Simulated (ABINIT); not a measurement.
System: P₂Ru, space group Pnnm (No. 58).

The given structure:
```xyz
6
Lattice="5.1169 0.0000 0.0000 0.0000 5.8915 0.0000 0.0000 0.0000 2.8709" Properties=species:S:1:pos:R:3 pbc="T T T"
Ru    2.5585    2.9457    1.4354
Ru    0.0000    0.0000    0.0000
P     1.7310    5.1415    1.4354
P     3.3859    0.7500    1.4354
P     4.2895    3.6957    0.0000
P     0.8274    2.1958    0.0000
```

How it was computed, with ABINIT 10.8.3: plane-wave DFT, no spin polarisation; energies at scaled volumes of the given cell, shape and fractions fixed, counted from the fit's minimum, third-order Birch-Murnaghan fit. Level: PBE.

- k mesh: 5×5×9
- occupations: Fermi–Dirac
- smearing width: 0.05 eV
- potentials: JTH PAW PBE v2.0
- wave cutoff: 544.2 eV
- program settings: ecut fine grid 1088.46 eV

Describe the result: the energy and pressure against volume. The volume takes the values 13.56, 13.85, 14.14, 14.42, 14.71, 15.00, 15.29 Å³/atom.

A third-order Birch–Murnaghan fit gives V0 = 14.71 Å³/atom, B0 = 196 GPa and B′ = 4.6. The energy is 64.43 meV/atom at volume 13.56 Å³/atom and 12.78 meV/atom at 15.29 Å³/atom; the lowest computed point is at volume 14.71 Å³/atom (0.00 meV/atom). The pressure falls from 19.08 GPa at volume 13.56 Å³/atom to −6.98 GPa at 15.29 Å³/atom, and changes sign near 14.70 Å³/atom.

```csv
volume (Å³/atom),energy (meV/atom),pressure (GPa)
13.56,64.43,19.08
13.85,34.91,13.46
14.14,14.95,8.42
14.42,3.61,3.91
14.71,0.00,-0.13
15.00,3.31,-3.75
15.29,12.78,-6.98
```

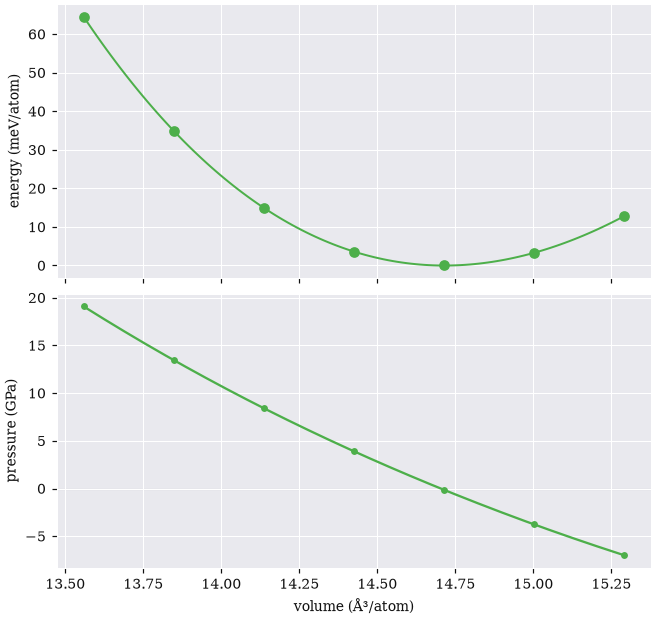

Limits of the calculation: pressures at fixed basis lie under the slope of the energies; shape and atomic fractions are frozen while scaling, which makes layered, chain and framework solids too stiff.

The PBE equation of state behind this (6 atoms in its input) took 12 min on one thread of Intel Xeon 6975P-C (Granite Rapids). Launch command: `abinit run.abi > log 2>&1`. The host was shared with other jobs, which can slow a run.
